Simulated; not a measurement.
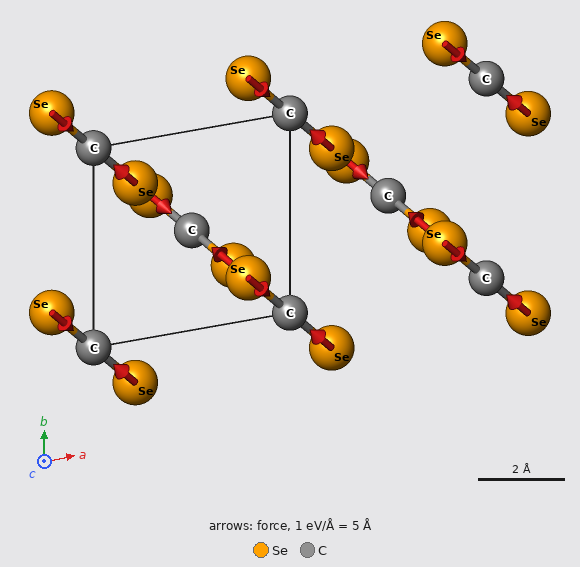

Starting geometry of crystalline CSe2 (set up in Cmce) with the computed forces as red arrows. The picture is a ball-and-stick view of the cell of the calculation, repeated 2 × 1 × 1 with one cell outlined, seen along the c axis.

The run lets cell and atoms move.

Computed with an electronic-structure code, Kohn-Sham DFT of a periodic cell, PBE, built-in PAW.

Input file:
```yaml
crystal:
  lattice:
    - [3.569767, -2.99478, 0.0]
    - [3.569767, 2.99478, 0.0]
    - [0.0, 0.0, 9.462652]
  atoms:
    - { symbol: Se, position: [0.212422, 0.787578, 0.879385] }
    - { symbol: Se, position: [0.787578, 0.212422, 0.120615] }
    - { symbol: Se, position: [0.287578, 0.712422, 0.379385] }
    - { symbol: Se, position: [0.712422, 0.287578, 0.620615] }
    - { symbol: C, position: [0.0, 0.0, 0.0] }
    - { symbol: C, position: [0.5, 0.5, 0.5] }
hamiltonian:
  xc: pbe
  pseudopotentials: { kind: paw }
kpoints:
  mp_grid: { grid: [5, 5, 3] }
scf:
  occupations: { method: fermi_dirac, width: 0.05 }
output:
  forces: true
  stress: true
  eigenvalues: true
relax:
  f_tol: 0.01
  max_steps: 40
  cell: { stress_tol: 0.05, p_target: 20.0 }
```

Command:
```bash
dft run input.yaml --threads 2 --pin off --max-ram 5632MiB --backend cpu --events-out ev --progress --plain --runs-dir out
```

Q: What follows when this structure is relaxed?

A: It isn't relaxed: the largest force vector, on Se atoms, is 0.17 eV/Å. Measured relative to the changing cell, the final displacements run against the starting forces (cosine between the two patterns −0.99). The largest moves relative to the cell, 0.33 Å, are those of Se atoms. C stays in place. Cell: a = b 4.660 → 3.494 Å (−25.0 %), c 9.463 → 7.743 Å (−18.2 %), γ 80.0° → 89.1°. Volume −53.3 %. Among the contacts that change: Se–Se 4.329 → 2.997 Å, Se–Se 4.133 → 3.154 Å, Se–Se 4.261 → 3.330 Å, Se–Se 3.868 → 2.965 Å. The space group stays Cmce (No. 64). After 12 accepted moves (14 points after the start) the energy has risen by 574 meV per atom. With the target pressure of 20 GPa, the enthalpy E + pV changes by −1670 meV per atom. Largest force component: 0.14 eV/Å at the start, 0.0018 eV/Å at the end. Pressure: 0.01 GPa at the start and 20.02 GPa at the end. At 2 points the geometry stayed and the basis and grid were re-selected for the new cell (energy shift of 1.7 meV per atom at most each time). The run took 49 s on 2 threads of Arm Neoverse V2, on a shared host, peak memory 0.51 GiB.
